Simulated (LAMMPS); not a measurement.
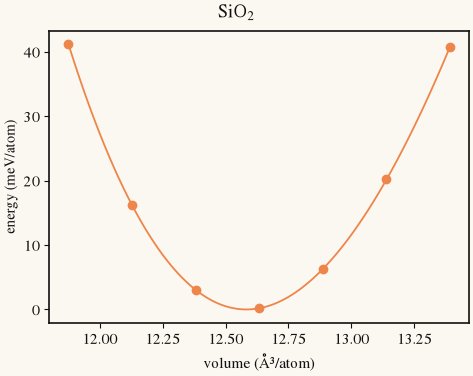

Computed with LAMMPS 22 Jul 2025 update 4: interatomic potential or force field; energies at scaled volumes of the given cell, shape and fractions fixed unless a setting frees them, counted from the fit's minimum, third-order Birch-Murnaghan fit.

```csv
setting,value
method,Vashishta
potentials,SiO.1994.vashishta
```

Cell as given: a = 4.917 Å, b = 4.917 Å, c = 5.432 Å, α = 90.00°, β = 90.00°, γ = 120.00°; 9 atoms.

Caption: Energy against volume for SiO₂, space group P3_221 (No. 154).

A third-order Birch–Murnaghan fit gives V0 = 12.58 Å³/atom, B0 = 291 GPa and B′ = 6.0. The energy is 41.20 meV/atom at volume 11.88 Å³/atom and 40.81 meV/atom at 13.39 Å³/atom; the lowest computed point is at volume 12.63 Å³/atom (0.19 meV/atom).

Keep in mind: the atomic fractions, and in a volume scan the shape, are frozen while scaling, which makes layered, chain and framework solids too stiff.

The LAMMPS run behind this needed 0.09 s on one thread of Arm Neoverse V2. Command: `lmp -in in.lammps -log none -nocite`. The host was shared with other jobs.
